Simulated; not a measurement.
# Calculations on TiOs

**1. One mode**

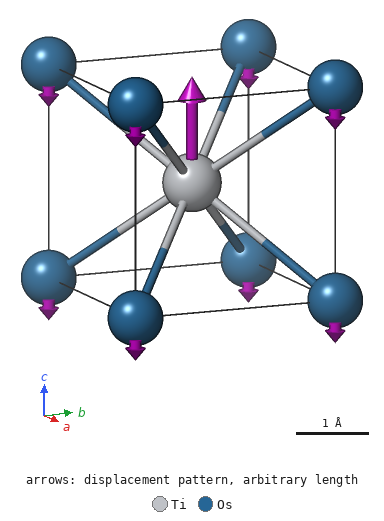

One vibrational mode of a crystal of TiOs at the zone centre. The purple arrows are the displacements of the atoms (eigenvector over the root of the mass), of arbitrary overall length and sign. A ball-and-stick model of the cell of the calculation, seen slightly off an axis.

Level of theory: DFT LDA, scalar-relativistic, plane waves, PAW.

Input file:
```yaml
crystal:
  lattice:
    - [3.0397729287, 0.0, 0.0]
    - [0.0, 3.0397729287, 0.0]
    - [0.0, 0.0, 3.0397729287]
  atoms:
    - { symbol: Ti, position: [0.5, 0.5, 0.5] }
    - { symbol: Os, position: [0.0, 0.0, 0.0] }
basis:
  ecutwfc: 420
kpoints:
  mp_grid: { grid: [14, 14, 14] }
hamiltonian:
  xc: lda
scf:
  occupations: { method: fermi_dirac, width: 0.15 }
output:
  eigenvalues: true
phonons:
  method: dfpt
  eigenvectors: true
```

Launched with:
```bash
dft run input.yaml --threads 1 --pin off --max-ram 3072MiB --backend cpu --events-out ev --progress --plain --runs-dir out
```

The frequencies depend somewhat on the k-mesh and the smearing.

Question: Describe the mode and give its frequency.

Answer: This is the T₁u mode (triply degenerate; one member of the set is drawn) at 236 cm⁻¹, the only optical level, infrared-active by symmetry. The Ti sublattice moves against the Os sublattice, along c; the kinetic energy is shared as Ti 80 %, Os 20 %. In this calculation the crystal has no gap, so free carriers would screen its infrared response.

**2. One mode**

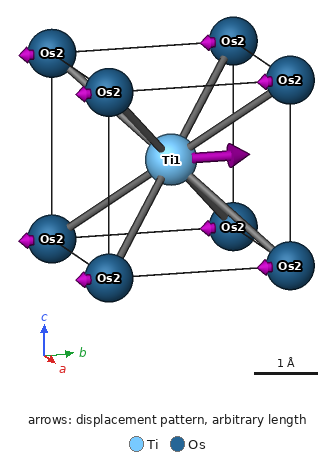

One vibrational mode of crystalline TiOs at 0.98 times its rest volume at the zone centre. The purple arrows are the displacements of the atoms (eigenvector over the root of the mass), of arbitrary overall length and sign. The picture is a ball-and-stick view of the cell of the calculation, seen slightly off an axis.

Level of theory: DFT LDA, scalar-relativistic, plane waves, PAW.

Input
```yaml
crystal:
  lattice:
    - [3.0193711534, 0.0, 0.0]
    - [0.0, 3.0193711534, 0.0]
    - [0.0, 0.0, 3.0193711534]
  atoms:
    - { symbol: Ti, position: [0.5, 0.5, 0.5] }
    - { symbol: Os, position: [0.0, 0.0, 0.0] }
basis:
  ecutwfc: 420
kpoints:
  mp_grid: { grid: [14, 14, 14] }
hamiltonian:
  xc: lda
scf:
  occupations: { method: fermi_dirac, width: 0.15 }
output:
  eigenvalues: true
phonons:
  method: dfpt
  eigenvectors: true
```

Run as
```bash
dft run input.yaml --threads 1 --pin off --max-ram 3072MiB --backend cpu --events-out ev --progress --plain --runs-dir out
```

The frequencies depend somewhat on the k-mesh and the smearing.

### What mode is this, and where does it lie in the spectrum?

This is the T₁u mode (triply degenerate; one member of the set is drawn) at 247 cm⁻¹, the only optical level, infrared-active by symmetry. The Ti sublattice moves against the Os sublattice, along b; the kinetic energy is shared as Ti 80 %, Os 20 %. In this calculation the crystal has no gap, so free carriers would screen its infrared response.

**3. Softest mode**

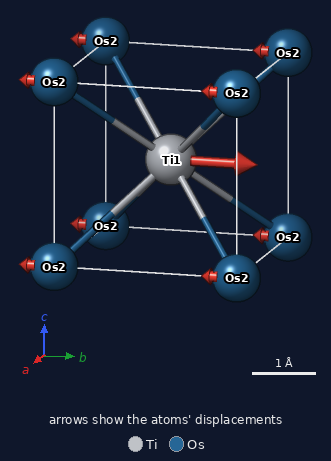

The lowest optical mode of crystalline TiOs relaxed at 8 GPa, space group Pm-3m (No. 221), at the zone centre. The red arrows are the displacements of the atoms (eigenvector over the root of the mass), of arbitrary overall length and sign. A ball-and-stick model of the cell of the calculation, seen slightly off an axis.

All numbers below come from DFT LDA, scalar-relativistic, plane waves, PAW.

The input:
```yaml
crystal:
  lattice:
    - [3.0125210888, 0.0, 0.0]
    - [0.0, 3.0125210888, 0.0]
    - [0.0, 0.0, 3.0125210888]
  atoms:
    - { symbol: Ti, position: [0.5, 0.5, 0.5] }
    - { symbol: Os, position: [0.0, 0.0, 0.0] }
basis:
  ecutwfc: 420
kpoints:
  mp_grid: { grid: [14, 14, 14] }
hamiltonian:
  xc: lda
scf:
  occupations: { method: fermi_dirac, width: 0.15 }
output:
  eigenvalues: true
phonons:
  method: dfpt
  eigenvectors: true
```

Run as
```bash
dft run input.yaml --threads 1 --pin off --max-ram 3072MiB --backend cpu --events-out ev --progress --plain --runs-dir out
```

The frequencies depend somewhat on the k-mesh and the smearing.

Question: Is the structure stable against all modes at this point?

Answer: Yes: this softest mode has a real frequency, and so have all others here. That speaks for this wave vector alone: the rest of the zone isn't judged here. This is the T₁u mode (triply degenerate; one member of the set is drawn) at 251 cm⁻¹, the only optical level, infrared-active by symmetry. The Ti sublattice moves against the Os sublattice, along b; the kinetic energy is shared as Ti 80 %, Os 20 %. In this calculation the crystal has no gap, so free carriers would screen its infrared response.

**4. Softest mode**

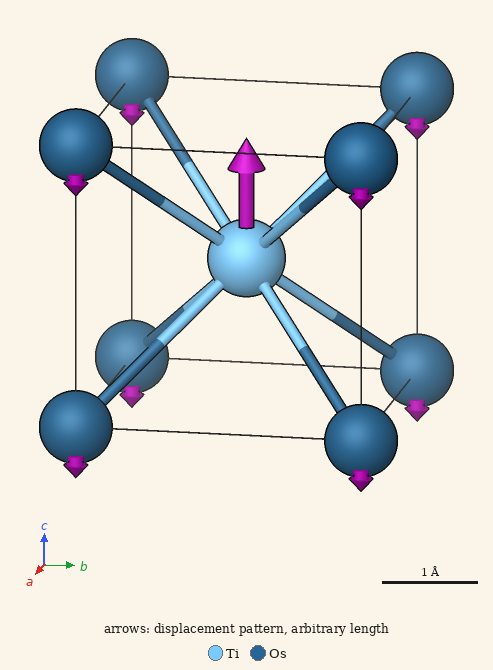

The lowest optical mode of solid TiOs at 1.02 times its rest volume, space group Pm-3m (No. 221), at the zone centre. The purple arrows give the relative displacements of the atoms. Style: ball-and-stick. Shown: the cell of the calculation, slightly off an axis.

Computed with DFT LDA, scalar-relativistic, plane waves, PAW.

The input:
```yaml
crystal:
  lattice:
    - [3.059904462, 0.0, 0.0]
    - [0.0, 3.059904462, 0.0]
    - [0.0, 0.0, 3.059904462]
  atoms:
    - { symbol: Ti, position: [0.5, 0.5, 0.5] }
    - { symbol: Os, position: [0.0, 0.0, 0.0] }
basis:
  ecutwfc: 420
kpoints:
  mp_grid: { grid: [14, 14, 14] }
hamiltonian:
  xc: lda
scf:
  occupations: { method: fermi_dirac, width: 0.15 }
output:
  eigenvalues: true
phonons:
  method: dfpt
  eigenvectors: true
```

Launched with:
```bash
dft run input.yaml --threads 1 --pin off --max-ram 3072MiB --backend cpu --events-out ev --progress --plain --runs-dir out
```

The frequencies depend somewhat on the k-mesh and the smearing.

**Is the structure stable against all modes at this point?**

Yes: this softest mode has a real frequency, and so have all others here. That speaks for this wave vector alone: the rest of the zone isn't judged here. This is the T₁u mode (triply degenerate; one member of the set is drawn) at 6.73 THz, the only optical level, infrared-active by symmetry. The Ti sublattice moves against the Os sublattice, along c; the kinetic energy is shared as Ti 80 %, Os 20 %. In this calculation the crystal has no gap, so free carriers would screen its infrared response.

Cost: 4 timed runs behind this (LDA phonon) needed 41 to 43 s of wall time each, on one thread of Arm Neoverse V2. The hosts were shared, and the program was a development build.
